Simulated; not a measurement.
System: HfSiO₄, space group I4_1/amd, 12 atoms in the primitive cell. The cell is scaled at fixed shape and fractional positions. At 10.73 Å³/atom, a = 6.572 Å, c = 5.963 Å (tetragonal axes). Method: PBEsol, built-in PAW, no spin polarisation, no spin-orbit coupling, 6×6×6 k mesh, 420 eV cutoff.

At 10.73 Å³/atom the lowest conduction levels at the points plotted lie 5.36 eV (X), 5.64 eV (N), 5.76 eV (Γ) and 6.24 eV (M) above the valence top at Γ.

How does each level move from 10.09 Å³/atom to 11.38 Å³/atom?

X falls by 0.56 eV, N falls by 0.65 eV, Γ falls by 0.70 eV and M falls by 0.79 eV. Straight lines against ln V have slopes of −4.6 eV at X, −5.4 eV at N, −5.8 eV at Γ and −6.6 eV at M. The lowest is the one at X, over the whole range, so among these points the gap stays indirect.

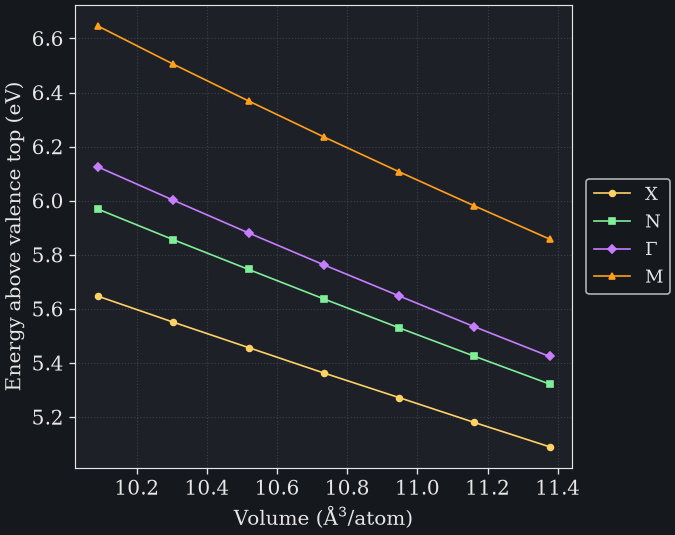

Lowest conduction level at each named k point, counted from the valence-band top at Γ. In reduced coordinates of the cell that was run, X is (0, 0, 0.5), N is (0, 0.5, 0) and M is (−0.5, 0.5, 0.5).

```csv
volume,X (eV),N (eV),Γ (eV),M (eV)
10.09 Å³/atom,5.65,5.97,6.12,6.65
10.30 Å³/atom,5.55,5.86,6.00,6.50
10.52 Å³/atom,5.46,5.75,5.88,6.37
10.73 Å³/atom,5.36,5.64,5.76,6.24
10.95 Å³/atom,5.27,5.53,5.65,6.11
11.16 Å³/atom,5.18,5.42,5.53,5.98
11.38 Å³/atom,5.09,5.32,5.42,5.86
```

Spin-orbit coupling is left out, which matters for Hf. The PAW data sets were made with another functional. LDA, GGA and most meta-GGA functionals understate gaps. 10.09 Å³/atom: forces of over 1 eV/Å show positions far from the minimum, so gaps and moduli don't describe the material at rest.

Time and hardware: 7 timed runs behind this (PBEsol single point; inputs of 12 atoms) took 4.2 to 6.5 s of wall time each (median 4.9 s), on 4 threads of Arm Neoverse V1. Launch command: `dft run input.yaml --threads 4 --pin off --max-ram 11264MiB --backend cpu --events-out ev --progress --plain --runs-dir out`. The hosts were shared, and the program was a development build.
